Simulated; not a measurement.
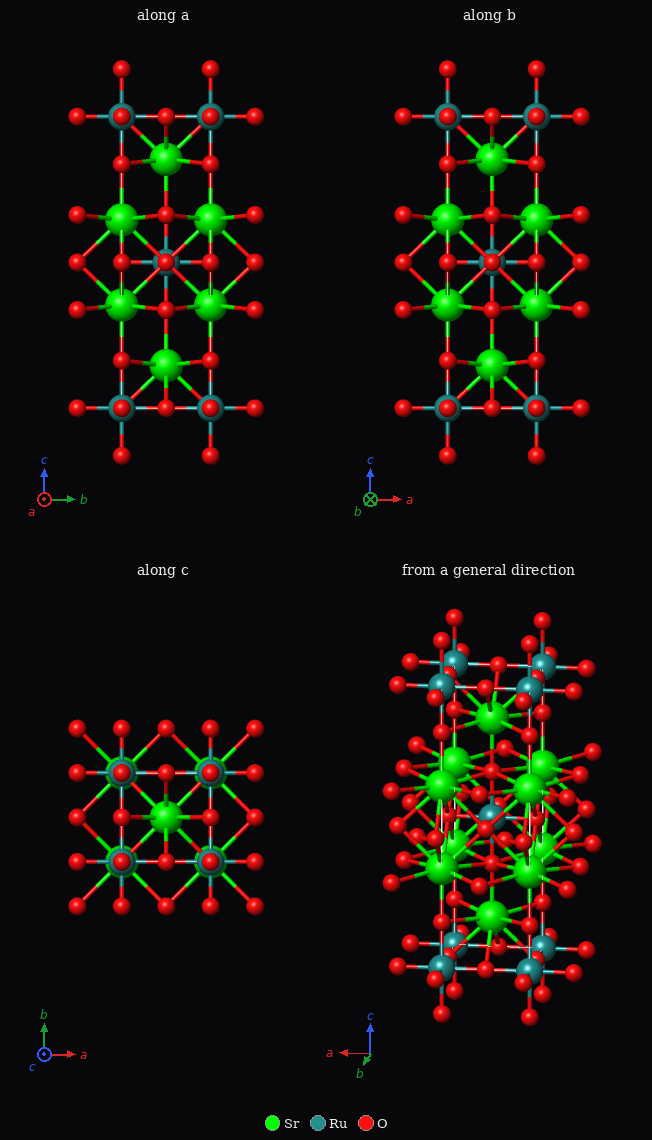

Drawn in the ball-and-stick manner and seen along the a axis, along the b axis, along the c axis and from a general direction. The lines enclose the conventional unit cell; boundary atoms appear with their images. Some neighbours outside the box are added.

Cell: a = 3.871 Å, b = 3.871 Å, c = 12.702 Å, α = 90.00°, β = 90.00°, γ = 90.00°.

Bonds shown: O–Ru up to 2.52 Å, O–Sr up to 3.22 Å (cut-off distances).

The composition is Sr$_{2}$RuO$_{4}$.

Question: What kind of lattice is this?

Answer: Body-centred tetragonal.

Question: Space group?

Answer: I4/mmm (No. 139), with Sr on 4e, Ru on 2a, O on 4c and O on 4e.

Question: What is the coordination of Ru?

Answer: Each Ru has six O in a distorted octahedral arrangement at about 1.9 to 2.1 Å.

Question: What is the coordination of Sr?

Answer: Each Sr has nine O at about 2.4 to 2.7 Å.

Question: Is the bonded network molecular, chain-like, layered or three-dimensional?

Answer: With all bonds counted the structure is a three-dimensional framework. Leaving out the bonds to Sr, what remains is RuO4 layers parallel to (001).

Origin of the cell: a structure as deposited in the Crystallography Open Database. Earlier steps of the study, as a rule a relaxation of our own, may have changed the cell and positions, so they can lie some per cent off the listed ones. It went into a calculation with the program.

At this level of theory the run's own cell isn't at rest (compressed, at 4 GPa), so its distances can differ from those at equilibrium, the more so the softer the solid.

Time and hardware: the run behind this (7 atoms in its input) needed 58 s of wall time on 2 threads of Arm Neoverse N1, with a peak memory of 0.68 GiB. Command: `dft run input.yaml --threads 2 --pin off --max-ram 5120MiB --backend cpu --events-out ev --progress --plain --runs-dir out`. The host was shared with other jobs. The program was a development build.
